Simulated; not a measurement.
```
Ba Ti O
1.0
     3.93906   -0.00001   -3.94043
    -3.93944   -3.94092    0.00060
    -3.94444    3.94526   -3.94406
Ba Ti O
3 3 9
Direct
  0.33333 0.66667 0.66303
  0.00000 0.00000 0.99636
  0.66667 0.33333 0.32970
  0.33337 0.66683 0.15563
  0.66670 0.33349 0.82230
  0.00003 0.00016 0.48896
  0.66854 0.83412 0.33807
  0.00187 0.50078 0.00474
  0.33520 0.16745 0.67140
  0.49897 0.99784 0.00475
  0.83230 0.66451 0.67142
  0.16564 0.33117 0.33808
  0.16570 0.83410 0.33806
  0.49903 0.50076 0.00473
  0.83236 0.16743 0.67140
```

Space group R3m (the run itself found P1); computed pressure about 5 GPa in this cell.

All numbers below come from an electronic-structure code, Kohn-Sham DFT of a periodic cell, PBEsol, built-in PAW.

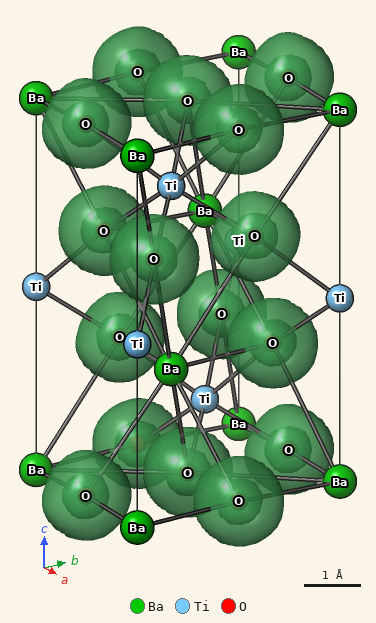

BaTiO$_{3}$. Isosurface of the ELF at 0.75 (green), seen slightly off an axis. Core shells and regions of very low density are left out. Sticks mark near contacts.

Core electrons are frozen (PAW), and the valence fields are smoothed inside the atomic spheres.

Describe the localisation domains.

The surface consists of nine regions wrapped around O (the valence shell of each), counted in one cell of 15 atoms. Any copies at cell faces, edges or corners count once. Along the contacts the grid gives the following. Ti–O (1.90 Å): the ELF peaks at about 0.80 in the valence shell of O, 0.6 Å from its nucleus, and is about 0.25 at the midpoint; no shared electron pair shows on this line. Ba–O (2.75 Å): the ELF is about 0.15 at the midpoint; a closed-shell, largely ionic contact.

The PBEsol cell relaxation behind this (5 atoms in its input) needed 4.8 min of wall time on 2 threads of Arm Neoverse V2, with a peak memory of 0.58 GiB. Command: `dft run input.yaml --threads 2 --pin off --max-ram 5632MiB --backend cpu --events-out ev --progress --plain --runs-dir out`. The host was shared, and the program was a development build.
